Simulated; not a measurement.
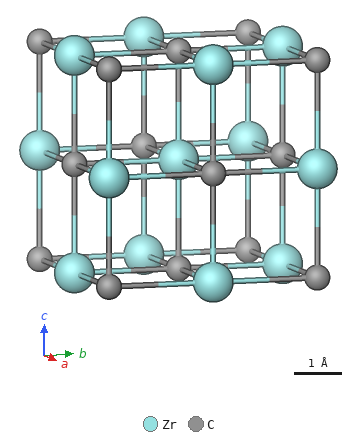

Normal modes of crystalline ZrC, at the zone centre. A ball-and-stick model of the conventional cell (4 times the calculation's cell), seen slightly off an axis. Lengths and directions refer to the drawn axes.

Theory: DFT PBE, scalar-relativistic, plane waves, PAW.

The input:
```yaml
crystal:
  lattice:
    - [0.0, 2.3545054971, 2.3545054971]
    - [2.3545054971, 0.0, 2.3545054971]
    - [2.3545054971, 2.3545054971, 0.0]
  atoms:
    - { symbol: Zr, position: [0.5, 0.5, 0.5] }
    - { symbol: C, position: [0.0, 0.0, 0.0] }
basis:
  ecutwfc: 420
kpoints:
  mp_grid: { grid: [20, 20, 20] }
hamiltonian:
  xc: pbe
scf:
  occupations: { method: fermi_dirac, width: 0.15 }
output:
  eigenvalues: true
phonons:
  method: dfpt
  eigenvectors: true
```

Run as
```bash
dft run input.yaml --threads 1 --pin off --max-ram 2560MiB --backend cpu --events-out ev --progress --plain --runs-dir out
```

The frequencies depend somewhat on the k-mesh and the smearing.

**Which optical modes does it have, at what frequencies, and is it stable there?**

The calculation's cell holds 2 atoms, so there are 3 optical modes, in 1 level. The optical modes span T₁u. No level is unstable.

```tsv
level	symmetry	frequency (cm⁻¹)	activity
1	T₁u	420	infrared-active
```

In this calculation the crystal has no gap, so free carriers would screen its infrared response.

The modes drawn as arrows (one member of each degenerate set):

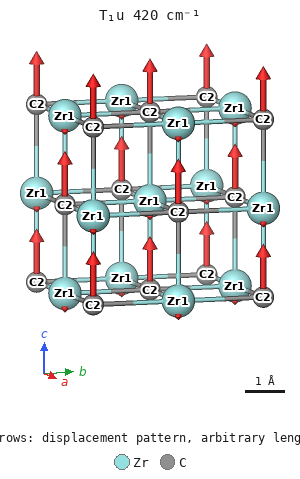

Timing: the PBE phonon run behind this took 28 s of wall time on one thread of Intel Xeon 6975P-C (Granite Rapids), with a peak memory of 0.95 GiB. The host was shared with other jobs. The program was a development build.
